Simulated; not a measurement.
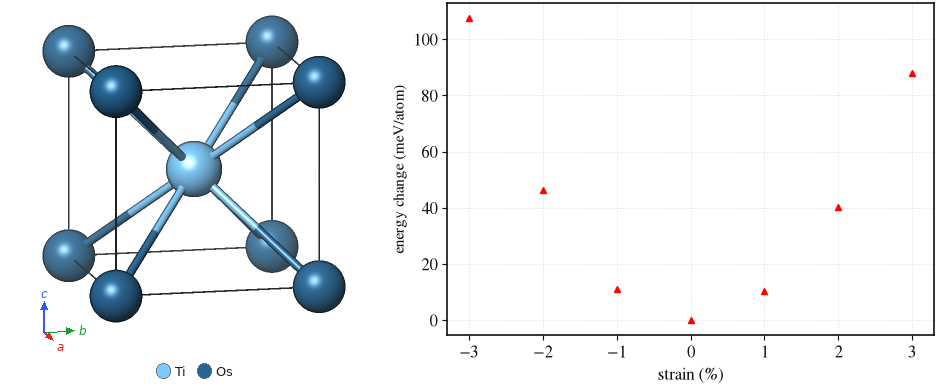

The plot gives the computed energy change against strain for TiOs, space group Pm-3m (No. 221). The cell is drawn beside the plot.

Starting cell:
```yaml
crystal:
  lattice:
    - [3.08092, 0.00000, 0.00000]
    - [0.00000, 3.08092, 0.00000]
    - [0.00000, 0.00000, 3.08092]
  atoms:
    - { symbol: Ti, position: [0.50000, 0.50000, 0.50000] }
    - { symbol: Os, position: [0.00000, 0.00000, 0.00000] }
```

Computed with an electronic-structure code: energy, stress and cell of a relaxed crystal along a series of strains, atoms and what the cell freedom names relaxed within the symmetry; stress is positive in compression; plane waves with PAW datasets, Γ-centred k mesh; energies extrapolated to zero smearing. Level: r2SCAN, no spin polarisation.

wave cutoff 500 eV; k mesh 14×14×14; occupations Gaussian; smearing width 0.1 eV; strain kind isotropic; cell freedom cell held, all vectors scaled.

From this curve and the settings, what does the calculation give for the stress xx at the same points?

The stress xx falls from 29.11 GPa at strain −3 % to −19.28 GPa at 3 %, and changes sign near 0 %.

| strain (%) | stress xx (GPa) |
| --- | --- |
| −3 | 29.11 |
| −2 | 18.13 |
| −1 | 8.46 |
| 0 | 0.00 |
| 1 | −7.36 |
| 2 | −13.75 |
| 3 | −19.28 |

Timing: 7 timed runs behind this (r2SCAN single point; inputs of 2 atoms) needed 3.6 to 10 s of wall time each (median 8.4 s), on one thread (processor not recorded). Launch command of the longest: `dft run input.yaml --threads 1 --pin off --max-ram 1331MiB --backend cpu --events-out ev --progress --plain --runs-dir out`. The program was a development build.
